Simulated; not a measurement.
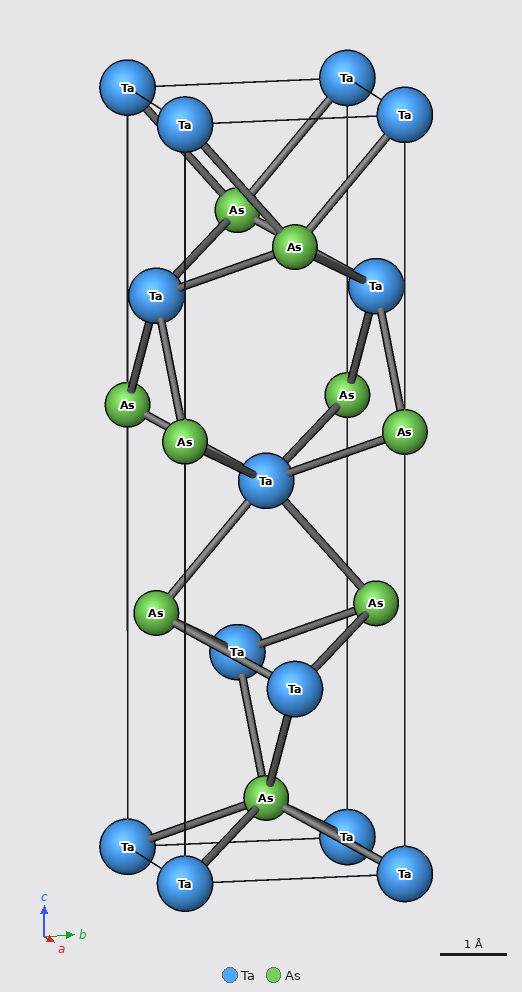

A ball-and-stick rendering, viewed slightly off an axis. The frame is the conventional unit cell; atoms at its boundary are shown with their periodic copies. Cell: a = 3.46 Å, b = 3.46 Å, c = 11.73 Å, α = 90.00°, β = 90.00°, γ = 90.00°.

The structure was taken from a structure listed in the Materials Project. Earlier steps of the study may have refined or changed the cell and positions. It was run through an electronic-structure code as a DFT input.

Question: What can be read from this drawing?

Answer: The formula is TaAs. Its lattice is body-centred tetragonal, its space group I4_1md (No. 109). The cell holds 8 atoms (4 Ta, 4 As), Z = 4. About every Ta there are six As in a trigonal prismatic arrangement at about 2.6 Å. Each As atom has six Ta in a trigonal prismatic arrangement at about 2.6 Å around it. Some metal-metal contacts may not be counted. The bonds build a three-dimensional framework.

Results below were computed with DFT PBE, scalar-relativistic, plane waves, PAW; the settings were an energy cutoff of 420 eV, k-points about 0.14 Å⁻¹ apart, Gaussian smearing of 0.1 eV, no spin polarisation.

Question: Classify it as metallic or gapped, with the value.

Answer: No gap: in this calculation bands cross the Fermi level.

Question: What net charge does each kind of atom have (Bader)?

Answer: Ta +1.11 e; As -1.11 e.

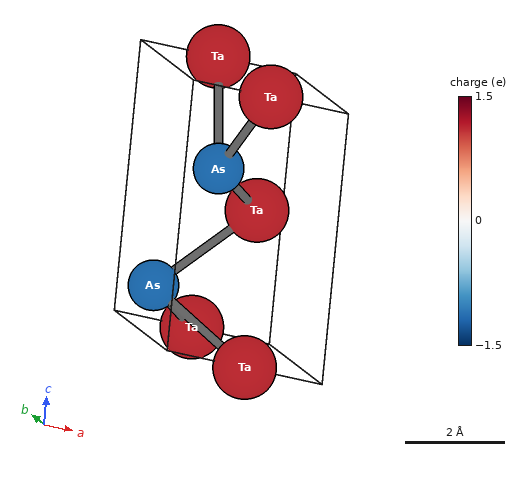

The atoms coloured by those charges. The run's cell of 4 atoms is drawn in a reduced setting, so axes and origin can differ from the first picture.

Question: Can this geometry be taken as optimised?

Answer: Yes. All forces vanish to within 0.01 eV/Å. The pressure is 0.0 GPa, close to zero.

Timing: a run of the PBE single point behind this (4 atoms in its input) took 7.2 min (wall time) on one thread of Arm Neoverse V2. Launch command: `dft run input.yaml --threads 1 --pin off --max-ram 2560MiB --backend cpu --events-out ev --progress --plain --runs-dir out`. The host was shared, so the time is rough. The program was a development build.
